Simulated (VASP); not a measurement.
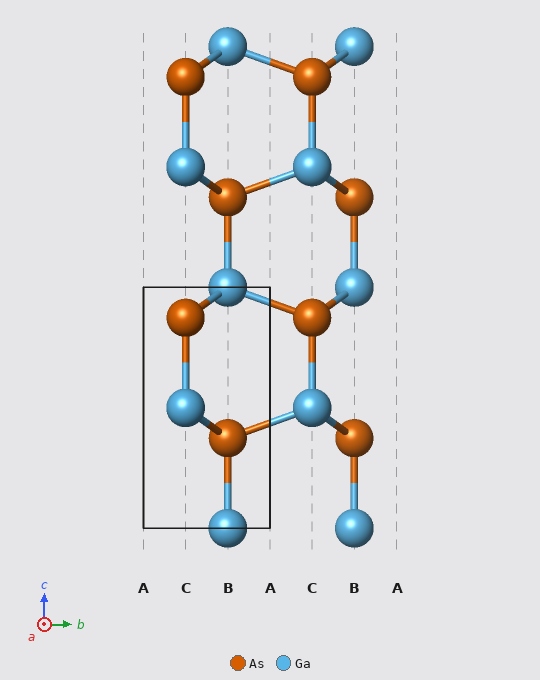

The picture looks along a close-packed row of the hexagonal mesh; c points upwards. The dashed lines mark the three columns A (0, 0), B (1/3, 2/3) and C (2/3, 1/3). The sequence starts with the first layer at or above the cell's origin.

System GaAs; source of the atomic positions: coordinates from a relaxation with VASP Kohn-Sham DFT of a periodic cell, PW91, VASP PAW PBE potentials, recommended (VASP).

Read off the stacking sequence over one period.

Answer. Ga(B) – As(B) – Ga(C) – As(C) (four layers in 6.68 Å).

How are the As layers alone stacked?

Answer. As layers alone: BC, the hexagonal close-packed type.

Which positions between or in the As layers do the other atoms fill?

Answer. Ga: two tetrahedral sites (per hexagonal cell).

What short polytype symbol fits?

Answer. Polytype symbol 2H, the symbol of a tetrahedral polytype (number of double layers in the repeat and lattice).

The PW91 cell relaxation behind this (4 atoms in its input) took 2 min of wall time on one MPI rank of Intel Xeon Platinum 8488C (Sapphire Rapids). The command was `mpirun -np 1 vasp_std > vasp.out`. The host was shared with other jobs.
